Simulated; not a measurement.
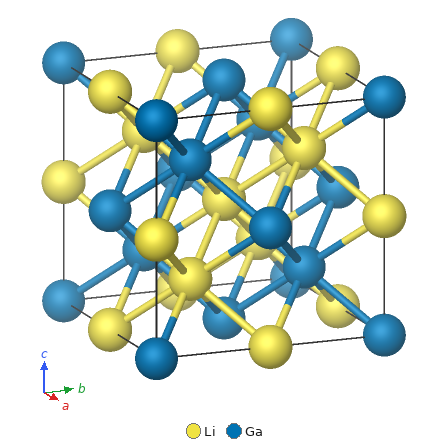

System: LiGa, space group Fd-3m (No. 227). The picture shows the conventional cell.

Starting cell:
```xyz
4
Lattice="0.0000 3.0845 3.0845 3.0845 0.0000 3.0845 3.0845 3.0845 0.0000" Properties=species:S:1:pos:R:3 pbc="T T T"
Li    0.0000    0.0000    0.0000
Li    1.5422    1.5422    1.5422
Ga    3.0845    3.0845    3.0845
Ga    4.6267    4.6267    4.6267
```

Input of one of the runs behind the figure:
```
crystal:
  lattice:
    - [0.0, 3.0845, 3.0845]
    - [3.0845, 0.0, 3.0845]
    - [3.0845, 3.0845, 0.0]
  atoms:
    - { symbol: Li, position: [0.0, 0.0, 0.0] }
    - { symbol: Li, position: [0.25, 0.25, 0.25] }
    - { symbol: Ga, position: [0.5, 0.5, 0.5] }
    - { symbol: Ga, position: [0.75, 0.75, 0.75] }
kpoints:
  mp_grid: { grid: [12, 12, 12] }
  band_path:
    path:
      - [0.0, 0.0, 0.0]
      - [0.5, 0.0, 0.5]
      - [0.625, 0.25, 0.625]
      - [0.375, 0.375, 0.75]
      - [0.0, 0.0, 0.0]
      - [0.5, 0.5, 0.5]
      - [0.5, 0.25, 0.75]
      - [0.5, 0.0, 0.5]
    npoints: 8
scf:
  occupations: { method: fermi_dirac, width: 0.05 }
hamiltonian:
  xc: pbesol
  pseudopotentials: { kind: all_electron, datasets: crystal }
output:
  forces: true
  stress: true
  eigenvalues: true
  efg: { contact_densities: true }
```

Command:
```bash
dft run input.yaml --threads 1 --pin off --max-ram 4096MiB --backend cpu --events-out ev --progress --plain --runs-dir out
```

Calculation: periodic Kohn-Sham DFT of a crystal at fixed atoms, scaled to the stated factor times the given cell; pressure positive in compression. Level: PBEsol.

method all-electron PAW; relativity scalar; k mesh 12×12×12; occupations Fermi–Dirac; smearing width 0.05 eV; nucleus Gaussian.

V(given) is 14.67 Å³/atom.

Describe the result: the pressure against V/V(given). The V/V(given) takes the values 0.94, 0.98, 1.00, 1.01, 1.04.

The pressure falls from 2.966 GPa at V/V(given) 0.94 to −1.936 GPa at 1.04, and changes sign near 0.99. The volume at zero pressure from a fit of the pressures is 14.6 Å³/atom. The bulk modulus from that fit is 47.4 GPa.

```json
{"V/V(given)": "0.94", "pressure (GPa)": "2.966"}
{"V/V(given)": "0.98", "pressure (GPa)": "0.670"}
{"V/V(given)": "1.00", "pressure (GPa)": "-0.292"}
{"V/V(given)": "1.01", "pressure (GPa)": "-0.734"}
{"V/V(given)": "1.04", "pressure (GPa)": "-1.936"}
```

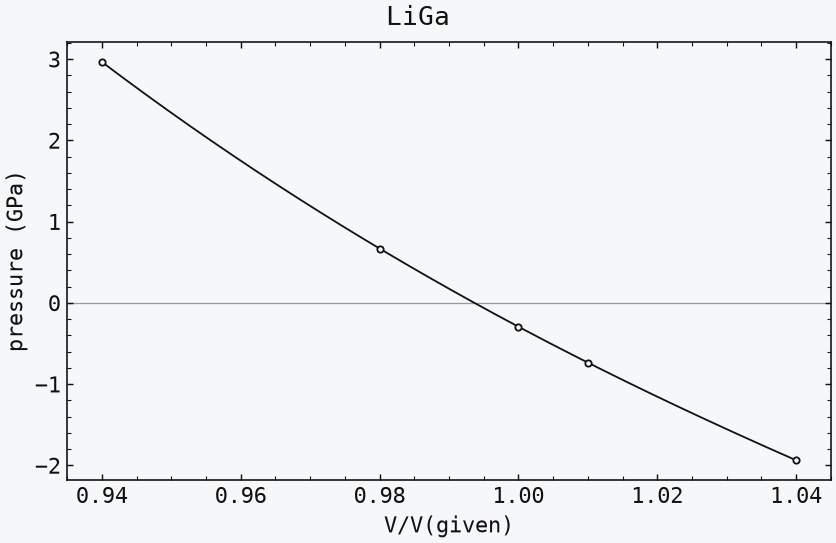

Run times: 5 timed runs behind this (inputs of 4 atoms) took 16 to 28 s of wall time each (median 17 s), on one thread of Intel Xeon Platinum 8259CL (Skylake/Cascade Lake). The hosts were shared, and the program was a development build.
